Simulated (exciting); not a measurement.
**SiTe2: 7 runs along one coordinate**

System: SiTe2 (P-3m1, 3 atoms in the cell).
Method: Kohn-Sham DFT of a periodic cell, revPBE, all-electron LAPW+lo, shipped species files, no spin polarisation (exciting sodium).

The 7 runs differ only in the geometry, by an even scaling of the cell at fixed fractional positions. The structure derives from a Materials Project entry.

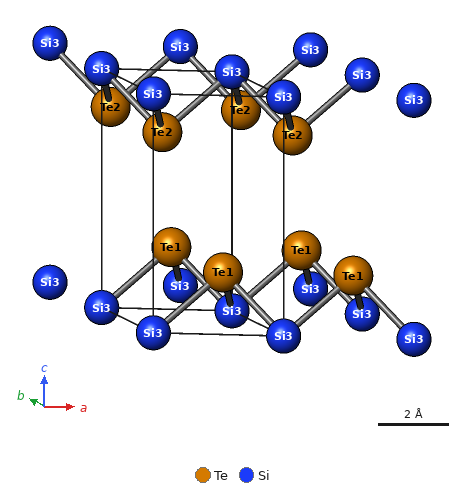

Figure 1. The structure of run 4 (ball-and-stick view of the cell of the calculation, repeated 2 × 2 × 1, seen slightly off an axis; atoms are numbered from 1 in the order of the input).

## Input of run 4
```
<input>
  <title>SiTe2</title>
  <structure speciespath="./" tshift="false">
    <crystal scale="1.88972612463">
      <basevect>3.800470372300 0.000000000000 0.000000000000</basevect>
      <basevect>-1.900235186100 3.291303888700 0.000000000000</basevect>
      <basevect>0.000000000000 0.000000000000 7.079086400000</basevect>
    </crystal>
    <species speciesfile="Te.xml" rmt="2.3">
      <atom coord="0.666666666700 0.333333333300 0.226591600000"/>
      <atom coord="0.333333333300 0.666666666700 0.773408400000"/>
    </species>
    <species speciesfile="Si.xml" rmt="2">
      <atom coord="0.000000000000 0.000000000000 0.000000000000"/>
    </species>
  </structure>
  <groundstate do="fromscratch" ngridk="5 5 3" rgkmax="7" gmaxvr="14" lmaxapw="10" lmaxmat="10" lmaxvr="8" xctype="GGA_PBE_R" stype="Fermi Dirac" swidth="0.00367493" nempty="12" ValenceRelativity="iora*" epsengy="1e-06" epspot="1e-06" maxscl="80" outputlevel="normal"/>
</input>
```

Command:
```bash
OMP_NUM_THREADS=1 exciting_smp
```

Run 6 has the same physical settings and fractional positions; its lattice vectors (Å) are:
```
   3.850482    0.000000    0.000000
  -1.925241    3.334615    0.000000
   0.000000    0.000000    7.172243
```

## Results, with one run withheld

```tsv
run	volume per atom (Å³)	free energy per atom, from the lowest run given (meV)
1	27.745	42.87
2	28.336	24.55
3	28.926	12.11
4	29.516	5.45
5	30.107	0.00
6	30.697	?
7	31.287	2.91
```

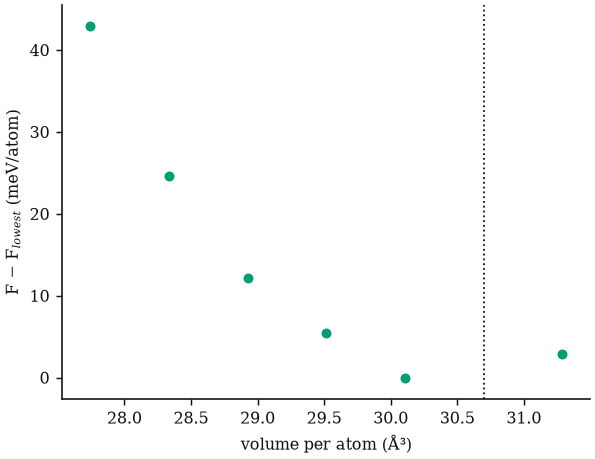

Figure 2. Free energy per atom of the runs given; the dotted line marks run 6.

Fit the runs given and predict run 6.

A cubic polynomial in V^(−2/3) (the Birch–Murnaghan form), fitted to the 6 runs given, misses them by at most 0.95 meV per atom. With x = V^(−2/3) − 0.10526 Å⁻², it reads F = 7.0957 + 5211.8 x + 9.9827e+05 x² + 1.2916e+07 x³ (meV per atom). At run 6 it gives 0.27 meV per atom, and the run itself gives −0.98. The fit has its minimum at 30.472 Å³ per atom, where V d²F/dV² gives 43.8 GPa. Cell shape and fractional positions are held, so this is the stiffness under even scaling; the relaxed bulk modulus wasn't computed and can be far lower in a crystal of layers, chains or molecules like this one.

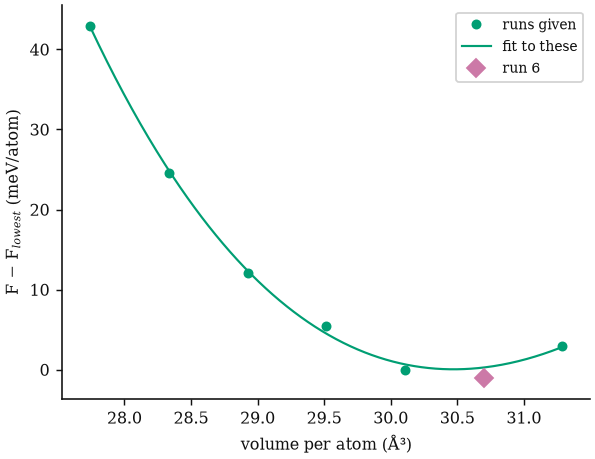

Figure 3. The fit and the withheld run.

## Some lines of the output (run 6)
```
[...]
 Fermi energy                               :         0.17392378
 DOS at Fermi energy (states/Ha/cell)       :        58.32800543
 Absolute change in total energy   (target) :  0.125800E-04  ( 0.100000E-05)
 Total energy                               :    -13884.38586416
 DOS at Fermi energy (states/Ha/cell)       :        58.32800403
 Absolute change in total energy   (target) :  0.116506E-05  ( 0.100000E-05)
 Total energy                               :    -13884.38586390
 DOS at Fermi energy (states/Ha/cell)       :        58.32800356
 Absolute change in total energy   (target) :  0.254662E-06  ( 0.100000E-05)
 Total energy                               :    -13884.38586387
 DOS at Fermi energy (states/Ha/cell)       :        58.32800353
 Absolute change in total energy   (target) :  0.294203E-07  ( 0.100000E-05)
 Total energy                               :    -13884.38586392
 DOS at Fermi energy (states/Ha/cell)       :        58.32800360
```

Timing: 7 timed runs behind this (revPBE equation of state; inputs of 3 atoms) took 2 to 2.5 min of wall time each (median 2.4 min), on one thread of Arm Neoverse N1. The hosts were shared with other jobs, which can slow a run.
